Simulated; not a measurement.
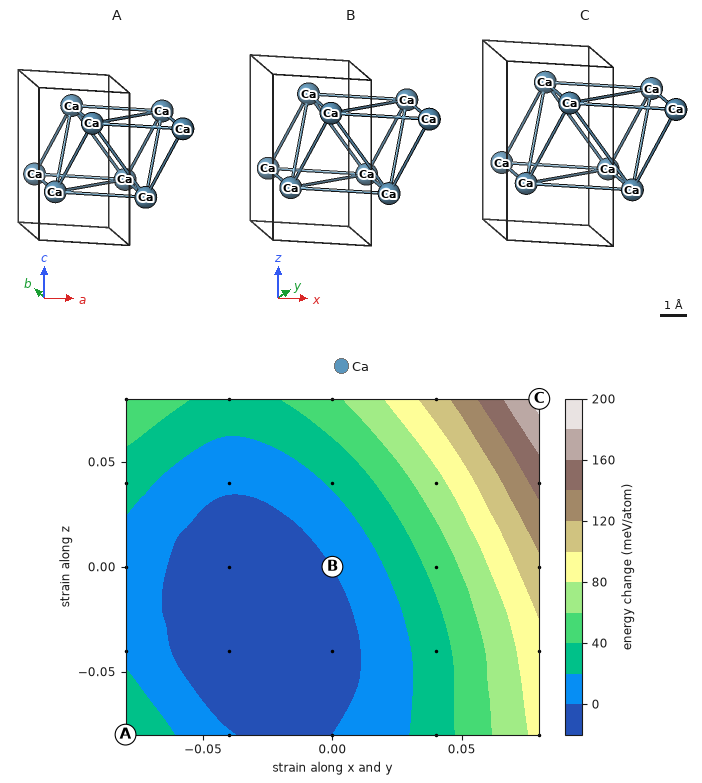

Energy scan for solid Ca (P6_3/mmc), in which the cell is strained equally along x and y and separately along z, with the atoms kept at their fractional coordinates. x, y and z are the Cartesian axes of the input. The map is interpolated between the computed points (dots). The lettered frames are marked on it. A ball-and-stick model of the cell of the calculation, repeated 2 × 2 × 1 with one cell outlined, seen slightly off an axis.

The calculation used an electronic-structure code, DFT PBEsol, scalar-relativistic, plane waves, PAW. Settings: plane-wave cutoff 420 eV; k-point mesh 12 × 12 × 8; occupations gaussian; smearing width 0.15 eV; no spin polarisation. Energies (free energies at the smearing named) are counted from the cell as listed in its source, which wasn't relaxed.

Q: Describe the energy landscape.

A: In pairs of (strain along x and y; strain along z): the lowest computed point lies at (−0.040, −0.040) (−16.4 meV/atom), the highest at (0.080, 0.080) (187.5 meV/atom). The valley is tilted: raising the in-plane strain is made harder by raising the strain along z. Over the ranges scanned the energy rises more along the first axis, the in-plane strain. The pressure runs from −3.3 GPa at (0.080, 0.080) to 3.6 GPa at (−0.080, −0.080). The frames lie at A (−0.080, −0.080): 42.4 meV/atom, B (0.000, 0.000): 0.0 meV/atom, C (0.080, 0.080): 187.5 meV/atom.

The computed points:

Rows: strain along x and y; columns: strain along z; values in meV/atom.

|  | −0.080 | −0.040 | 0.000 | 0.040 | 0.080 |
| --- | --- | --- | --- | --- | --- |
| −0.080 | 42.4 | 16.6 | 12.9 | 28.0 | 58.0 |
| −0.040 | 0.9 | −16.4 | −14.7 | 3.2 | 34.3 |
| 0.000 | 0.0 | −8.0 | 0.0 | 22.3 | 55.9 |
| 0.040 | 30.7 | 31.4 | 46.1 | 73.2 | 110.3 |
| 0.080 | 85.7 | 93.8 | 115.1 | 146.8 | 187.5 |

Run times: 25 of the runs behind this (PBEsol single point; inputs of 2 atoms) needed 4 to 11 s of wall time each (median 5.1 s), on one thread of Arm Neoverse V1 or Arm Neoverse V2. Launch command: `dft run input.yaml --threads 1 --pin off --max-ram 2560MiB --backend cpu --events-out ev --progress --plain --runs-dir out`. The hosts were shared, so the times are rough. The program was a development build.
